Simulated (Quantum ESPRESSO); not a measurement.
TiSe$_{2}$

Input

```
&CONTROL
  calculation = 'scf'
  prefix = 'pwscf'
  outdir = './tmp'
  pseudo_dir = './pseudo'
  tprnfor = .true.
  tstress = .true.
  disk_io = 'low'
/
&SYSTEM
  ibrav = 0
  nat = 3
  ntyp = 2
  ecutwfc = 55
  ecutrho = 440
  nbnd = 19
  occupations = 'smearing'
  smearing = 'fd'
  degauss = 0.00367493
/
&ELECTRONS
  conv_thr = 6d-10
  electron_maxstep = 120
  mixing_beta = 0.5
/
ATOMIC_SPECIES
Se    78.9710 Se_pbe_v1.uspp.F.UPF
Ti    47.8670 ti_pbe_v1.4.uspp.F.UPF
CELL_PARAMETERS angstrom
   3.5360000000    0.0000000000    0.0000000000
  -1.7680000000    3.0622658278    0.0000000000
   0.0000000000    0.0000000000    6.0040000000
ATOMIC_POSITIONS crystal
Se     0.6666666667    0.3333333333    0.7448000000
Se     0.3333333333    0.6666666667    0.2552000000
Ti     0.0000000000    0.0000000000    0.0000000000
K_POINTS automatic
9 9 5 0 0 0
```

Launched as:

```sh
OMP_NUM_THREADS=1 pw.x -in pw.in > pw.out
OMP_NUM_THREADS=1 pp.x -in pp_density.in > pp_density.out
OMP_NUM_THREADS=1 pp.x -in pp_potential.in > pp_potential.out
```

Below, planes, directions and counts refer to the conventional cell (a = 3.54 Å, b = 3.54 Å, c = 6.00 Å, α = 90.00°, β = 90.00°, γ = 120.00°).

Space group P-3m1.

All numbers below come from Quantum ESPRESSO, Kohn-Sham DFT of a periodic cell, PBE, SSSP 1.3 efficiency PBE.

What can the converged valence pseudo-density tell about the bonding?

Ti–Se (2.55 Å): ρ at the midpoint is about 0.42 e/Å³.

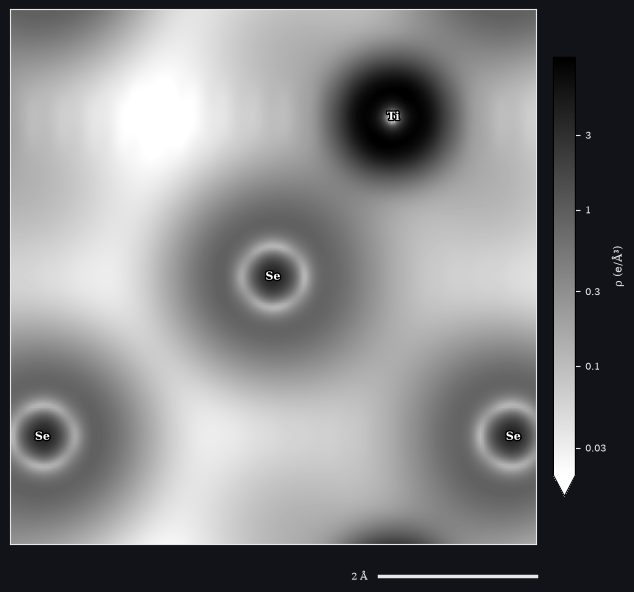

Computed valence pseudo-density on the (110) plane of the conventional cell. 

Time and hardware: the PBE single point behind this (3 atoms in its input) took 71 s of wall time on one thread of Arm Neoverse V1. The host was shared with other jobs. The version of Quantum ESPRESSO was 7.5.
